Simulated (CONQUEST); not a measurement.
## As: 7 runs along one coordinate

System: As (12 atoms in the cell).
Method: Kohn-Sham DFT of a periodic cell, PBEsol, PseudoDojo NC PBEsol, no spin polarisation (CONQUEST 1.3).

The 7 runs differ only in the geometry, by an even scaling of the cell at fixed fractional positions. The structure derives from an entry of the Crystallography Open Database.

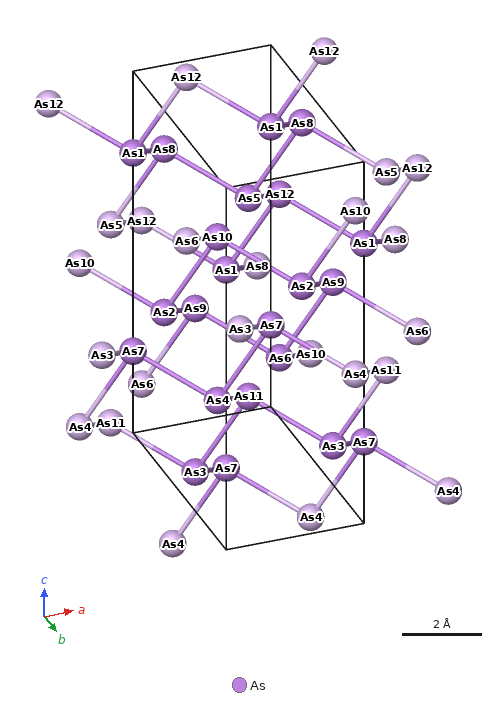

Figure 1. The structure of run 4 (ball-and-stick view of the cell of the calculation, seen at an oblique angle; neighbours outside the cell are drawn fainter; atoms are numbered from 1 in the order of the input). An atom can appear more than once, as a periodic image.

### Input of run 4
```
IO.Title As
IO.Coordinates coords.dat
IO.FractionalAtomicCoords T
IO.Iprint 2
IO.Iprint_init 1
General.NumberOfSpecies 1
General.PseudopotentialType hamann
AtomMove.TypeOfRun static
AtomMove.FullStress T
Grid.PointsAlongX 36
Grid.PointsAlongY 64
Grid.PointsAlongZ 100
DM.SolutionMethod diagon
Diag.MPMesh T
Diag.GammaCentred T
Diag.MPMeshX 7
Diag.MPMeshY 4
Diag.MPMeshZ 3
Diag.kT 0.00183747
minE.SCTolerance 1e-6
SC.MaxIters 100
IO.AtomChargeOutput T
%block ChemicalSpeciesLabel
1 74.920 As
%endblock
```

Command:
```bash
OMP_NUM_THREADS=1 Conquest
```

Lattice vectors (Å) and fractional positions of run 4:
```
   3.761594    0.000000    0.000000
   0.000000    6.515272    0.000000
   0.000000    0.000000   10.542186
As  0.000000  0.000000  0.774000
As  0.000000  0.333333  0.440667
As  0.000000  0.666667  0.107333
As  0.500000  0.166667  0.107333
As  0.500000  0.500000  0.774000
As  0.500000  0.833333  0.440667
As  0.000000  0.000000  0.226000
As  0.000000  0.333333  0.892667
As  0.000000  0.666667  0.559333
As  0.500000  0.166667  0.559333
As  0.500000  0.500000  0.226000
As  0.500000  0.833333  0.892667
```

Run 2 has the same physical settings and fractional positions; its lattice vectors (Å) are:
```
   3.710755    0.000000    0.000000
   0.000000    6.427217    0.000000
   0.000000    0.000000   10.399707
```

### Results, with one run withheld

| run | volume per atom (Å³) | free energy per atom, from the lowest run given (meV) | pressure (GPa) | gap on the mesh (eV) |
| --- | --- | --- | --- | --- |
| 1 | 20.239 | 42.27 | 7.94 | 0.04 |
| 2 | 20.669 | ? | ? | ? |
| 3 | 21.100 | 11.30 | 3.85 | 0.07 |
| 4 | 21.530 | 3.33 | 2.07 | 0.08 |
| 5 | 21.961 | 0.00 | 0.40 | 0.08 |
| 6 | 22.392 | 0.72 | −0.96 | 0.07 |
| 7 | 22.822 | 5.03 | −2.22 | 0.07 |

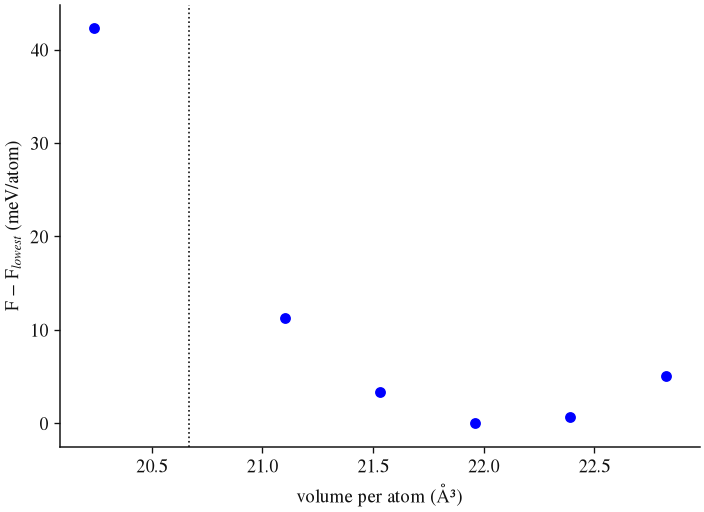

Figure 2. Free energy per atom of the runs given; the dotted line marks run 2.

What should run 2 give?

A cubic polynomial in V^(−2/3) (the Birch–Murnaghan form), fitted to the 6 runs given, misses them by at most 0.06 meV per atom. With x = V^(−2/3) − 0.12875 Å⁻², it reads F = 2.0567 + 2560.3 x + 7.2295e+05 x² − 2.7332e+05 x³ (meV per atom). At run 2 it gives 24.07 meV per atom, and the run itself gives 24.05. The slope of the fit gives a pressure −dF/dV of 5.74 GPa there, and the run prints 5.64 GPa. The two needn't agree exactly: the fit is approximate, and the printed stress carries an error of its own. The fit has its minimum at 22.100 Å³ per atom, where V d²F/dV² gives 75.3 GPa. Cell shape and fractional positions are held, so this is the stiffness under even scaling; the relaxed bulk modulus wasn't computed. The gap on the mesh lies between 0.04 eV (run 1) and 0.08 eV (run 4); run 2 has 0.05 eV. These are gaps of this functional on this mesh, which can miss the band edges; they aren't the measured gap.

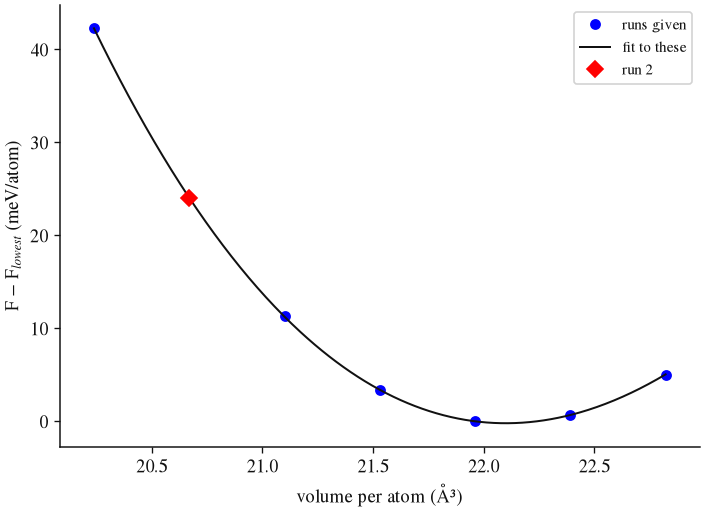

Figure 3. The fit and the withheld run.

### Some lines of the output (run 2)
```
[...]
          DFT Total Energy                 :     -1271.036771623405912 Ha
          Free Energy (E-TS)               :     -1271.044690473661376 Ha
          DFT Total Energy                 :     -1271.042223590296544 Ha
          Free Energy (E-TS)               :     -1271.043060420802249 Ha
          DFT Total Energy                 :     -1271.042454953583047 Ha
          Free Energy (E-TS)               :     -1271.043032991081645 Ha
          DFT Total Energy                 :     -1271.042457595778615 Ha
          Free Energy (E-TS)               :     -1271.043054305060878 Ha
          DFT Total Energy                 :     -1271.042272367936221 Ha
          Free Energy (E-TS)               :     -1271.043031084068161 Ha
          DFT Total Energy                 :     -1271.042461200081334 Ha
      | Free Energy as E-TS      =     -1271.043031084068161 Ha
      |* DFT total energy        =     -1271.042461200081334 Ha
    force: Average pressure:      5.64239338 GPa
```

Notes: With a small basis of atomic orbitals these values can differ much from converged plane-wave results.

Run times: 7 timed runs behind this (PBEsol equation of state) took 4.2 to 5 min of wall time each (median 4.6 min), on one thread of Intel Xeon at 2.5 GHz (Skylake/Cascade Lake). The hosts were shared, so the times are rough.
